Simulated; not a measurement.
System: Ti₂Co, space group Fd-3m (No. 227).

Structure:
```cif
data_structure
_symmetry_space_group_name_H-M 'P 1'
_symmetry_Int_Tables_number 1
_cell_length_a 4.8889
_cell_length_b 4.8889
_cell_length_c 4.8889
_cell_angle_alpha 60.000
_cell_angle_beta 60.000
_cell_angle_gamma 60.000
_cell_volume 82.63
loop_
_atom_site_label
_atom_site_type_symbol
_atom_site_fract_x
_atom_site_fract_y
_atom_site_fract_z
_atom_site_occupancy
Ti1 Ti 0.12500 0.12500 0.12500 1
Ti2 Ti 0.62500 0.12500 0.12500 1
Ti3 Ti 0.12500 0.12500 0.62500 1
Ti4 Ti 0.12500 0.62500 0.12500 1
Co1 Co 0.50000 0.50000 0.50000 1
Co2 Co 0.75000 0.75000 0.75000 1
```

Computed with an electronic-structure code: harmonic phonon frequencies at the zone centre with atoms at rest in the given cell, without the long-range term of polar modes, the three translations left out, imaginary frequencies are negative; plane waves with PAW datasets, Γ-centred k mesh. Level: LDA, collinear spin. The state reached is ferromagnetic.

wave cutoff 420 eV; k mesh 10×10×10; occupations Gaussian; smearing width 0.2 eV; volume relative to the relaxed cell 1.02; phonon method linear response.

What does the calculation give for the zone-centre optical phonon frequencies (the three acoustic modes are left out)?

Five modes are imaginary, the softest at 148.5i cm⁻¹, so the structure is dynamically unstable. The highest mode lies at 455.6 cm⁻¹. The optical modes lie at 148.5i (×3), 121.0i (×2), 117.9 (×3), 137.1 (×3), 244.9 (×3), 455.6 cm⁻¹.

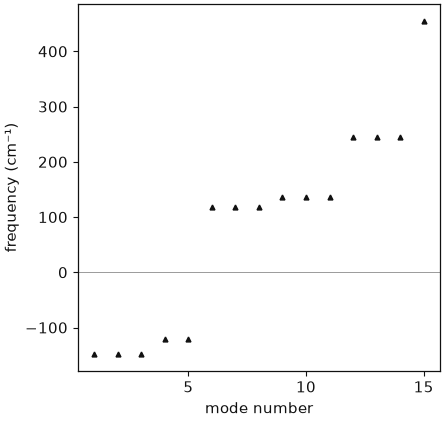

Imaginary frequencies are drawn as negative.

Note: metal sensitive to the k mesh.

The LDA phonon run behind this took 8.9 min of wall time on 2 threads of virtual AMD Turin (Zen 5), with a peak memory of 4.2 GiB. Command: `dft run input.yaml --threads 2 --pin off --max-ram 6144MiB --backend cpu --events-out ev --progress --plain --runs-dir out`. The host was shared, so the time is rough. The program was a development build.
